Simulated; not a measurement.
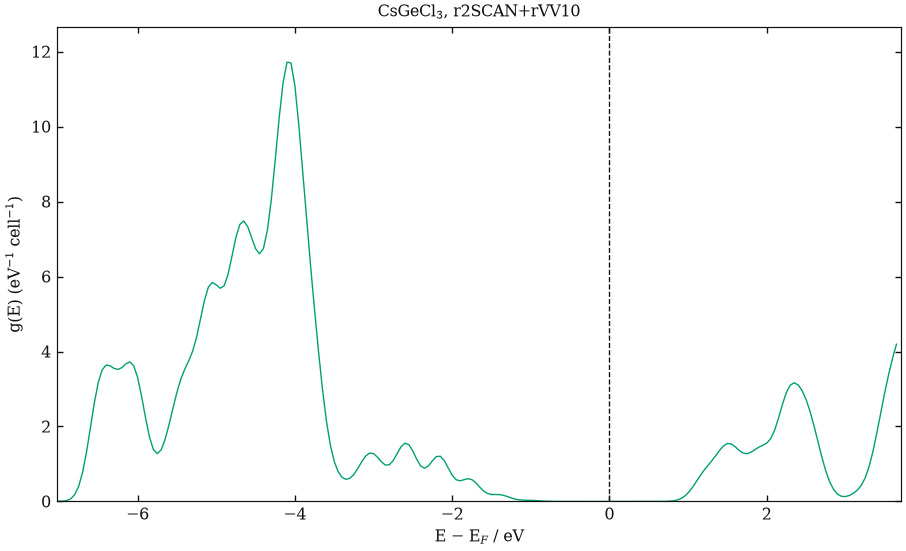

Density of states. Energies are counted from the Fermi level. The curve is built from the levels of the k mesh with Gaussians 0.3 eV wide, which also blur the band edges.

Calculation on CsGeCl3, space group R3m (No. 160), 5 atoms in the cell; a = 5.37 Å, b = 5.37 Å, c = 5.37 Å, α = 89.92°, β = 89.92°, γ = 89.92°.

Computed with an electronic-structure code: DFT, r2SCAN+rVV10, plane waves, PAW, no spin polarisation, 6×6×6 k mesh, 500 eV cutoff, Fermi-Dirac smearing of 0.03 eV.

Question: Metal or insulator, going by the density of states?

Answer: There is a gap; over the k points computed it is 2.07 eV (direct among those points).

Question: Where is the tallest peak of the filled states in the window?

Answer: Within the window shown, the tallest peak of the filled states lies 3.1 eV under the valence-band top, at about 12 states per eV and cell.

Cost: the r2SCAN+rVV10 single point behind this (5 atoms in its input) took 23 s of wall time on 2 threads of Arm Neoverse V1. The host was shared, so the time is rough. The program was a development build.
